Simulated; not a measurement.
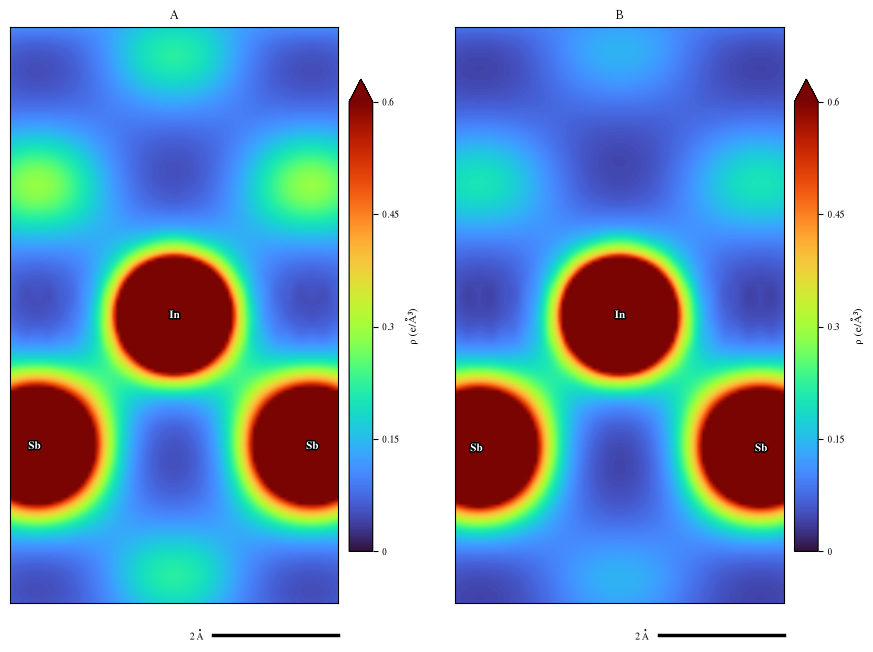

InSb. The valence electron density of two cells that differ in size and shape, on the (110) plane of each (indices in the axes of the calculation cell), at one length scale and on one colour scale: B has 29.3 Å³ an atom and A 26.0.

These are results of DFT PBE, scalar-relativistic, plane waves, PAW, not measurements.

In a PAW calculation such maps are meaningful between the atoms, not at the nuclei.

The larger cell:

```
In Sb
1.0
    -3.00745    3.00745    1.61775
     3.00745   -3.00745    1.61775
     3.00745    3.00745   -1.61775
In Sb
1 1
Direct
  0.25000 0.75000 0.50000
  0.00000 0.00000 0.00000
```

The smaller cell: a = 4.440 Å, b = 4.440 Å, c = 4.440 Å, α = 96.45°, β = 96.45°, γ = 140.83°.

**What does the compression do to the bonding and the properties?**

From the larger cell to the smaller, the shortest In–Sb contact goes from 3.11 to 3.05 Å, and the density at its midpoint from 0.22 to 0.24 e/Å³; the pressure goes from −1.3 to 5 GPa.

PAW datasets: the set soft_1.

Time and hardware: of two timed runs behind this (PBE single point; inputs of 2 atoms), the shorter needed 18 s of wall time and the longer 19 s, on one thread of Intel Xeon 6975P-C (Granite Rapids). The hosts were shared, and the program was a development build.
